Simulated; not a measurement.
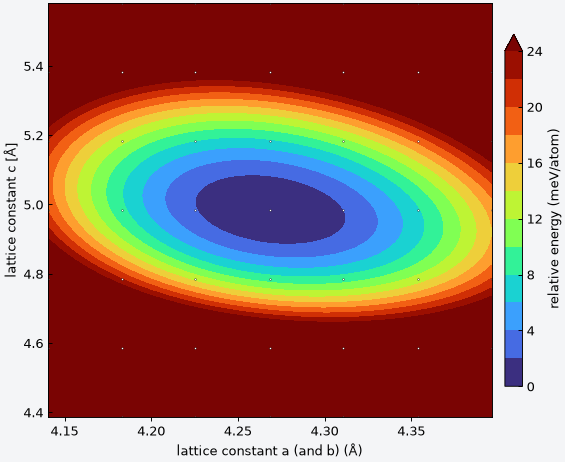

SrAlGeH (P3m1, No. 156; 4 atoms in the cell). 
- The energy is mapped over the lattice constants a and c of the conventional cell.
- The first coordinate is: lattice constant a (and b); the second: lattice constant c.
- Nothing is relaxed (fractional coordinates fixed).
- The grid has 7 × 7 points.
- Energies are in meV/atom, from the lowest grid point.
- Level of theory: DFT PBE, scalar-relativistic, plane waves, PAW. Settings: cutoff 520 eV, k-mesh 9×9×6 in the order of the run's cell vectors, gaussian smearing 0.05 eV, no spin polarisation.

In the figure: filled contours, dots at the grid points, one colour for all values above the top of the scale. Between grid points the surface is interpolated.

Q: Where is the minimum, and how stiff is the well along each coordinate?

A: The interpolated minimum is at lattice constant a (and b) ≈ 4.268 Å, lattice constant c ≈ 4.983 Å. The curvatures there are about 8.9 eV/Å² and 1.7 eV/Å², with a cross term of about 0.89 eV/Å² (per cell of 4 atoms). Round the minimum the valley is somewhat tilted: raising lattice constant a (and b) shifts the best value of lattice constant c downwards (coupling k₁₂/√(k₁₁k₂₂) about 0.2).

Time and hardware: the run behind this (4 atoms in its input) took 19 min (wall time) on one thread of Intel Xeon at 2.5 GHz (Skylake/Cascade Lake). Command: `dft run input.yaml --threads 1 --pin off --max-ram 2048MiB --backend cpu --events-out ev --progress --plain --runs-dir out`. The host was shared, and the program was a development build.
